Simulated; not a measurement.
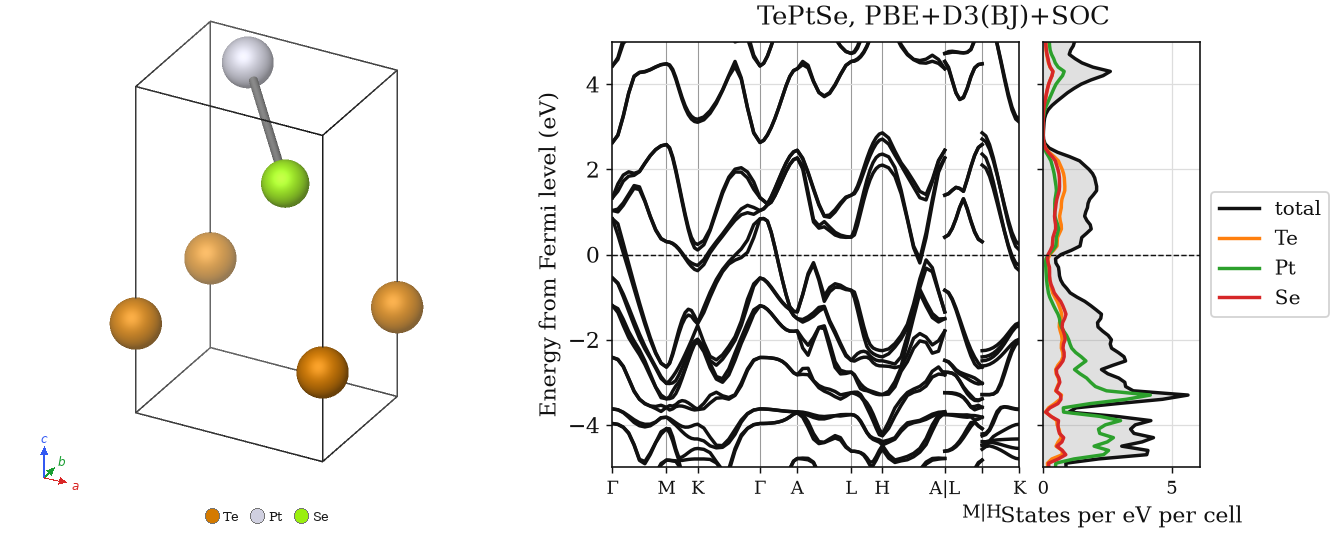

Write a caption that states what the plot shows.

Band structure and density of states of TePtSe, space group P3m1 (No. 156), 3 atoms in the cell, beside the structure. Method: DFT PBE+D3(BJ), spin-orbit coupling, plane waves, PAW, 12×12×8 k mesh, 420 eV cutoff, Gaussian smearing of 0.1 eV. Energies are counted from the Fermi level. The partial curves are projected on Löwdin-orthogonalised atomic shells.

A metal: 4 spinor bands cross the Fermi level along this path (the two partners of a degenerate pair count as two). Bands cross the Fermi level on Γ–M, M–K, K–Γ, Γ–A, H–A and H–K, and not on A–L, L–H and L–M. At K the nearest levels lie 0.26 eV below and 0.11 eV above the Fermi level. The density of states at the Fermi level isn't well fixed here: it changes fast, and within 0.3 eV it runs from 0.48 to 1.5 per eV and cell.

The PBE+D3(BJ) single point with spin-orbit coupling behind this (3 atoms in its input) took 3.1 min (wall time) on one thread (processor not recorded). The program was a development build.
